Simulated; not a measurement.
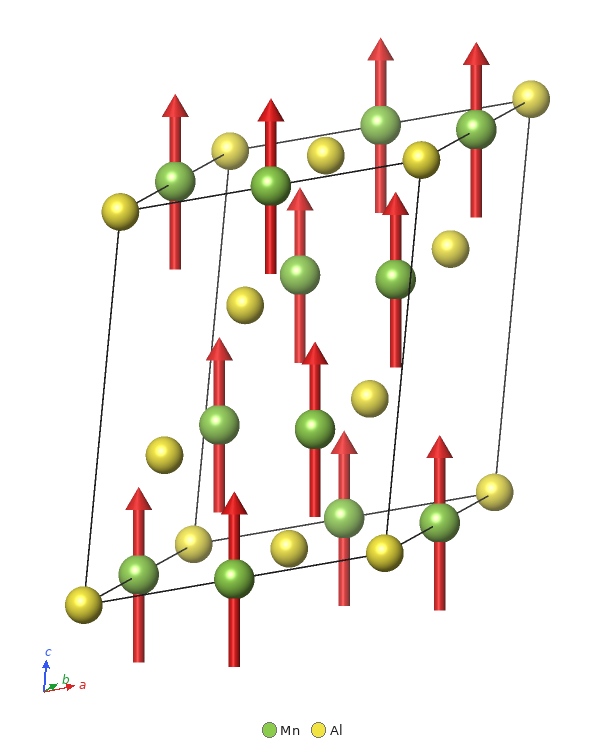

We look at a spheres-only model of the crystal slightly off an axis. The frame is the simulation cell; atoms at its boundary are shown with their periodic copies. Arrows are the site magnetic moments above 0.25 μB; longer means larger, and red and blue are up and down (without spin-orbit coupling the axis itself is arbitrary).

This is the state reached for MnAl. Computational set-up: unnamed code, DFT PBE, scalar-relativistic, plane waves, PAW, a 420 eV plane-wave basis, an 8×8×6 sampling of the Brillouin zone, Gaussian smearing of 0.1 eV, collinear spins.

> Classify the order and state the moments.

Ferromagnetic (within this cell). Site moments: 6 Mn +1.9 μB. The net spin moment of the whole cell is 11.3 μB.

The structure was taken from a structure listed in the Materials Project, with elements exchanged, so it need not be a known form of the compound. The picture shows the end point of a geometry optimisation with the program, DFT PBE, scalar-relativistic, plane waves, PAW.

A run of the PBE cell relaxation behind this (12 atoms in its input) took 3 min on 2 threads of Intel Xeon Platinum 8488C (Sapphire Rapids), with a peak memory of 1.8 GiB. The host was shared, so the time is rough. The program was a development build.
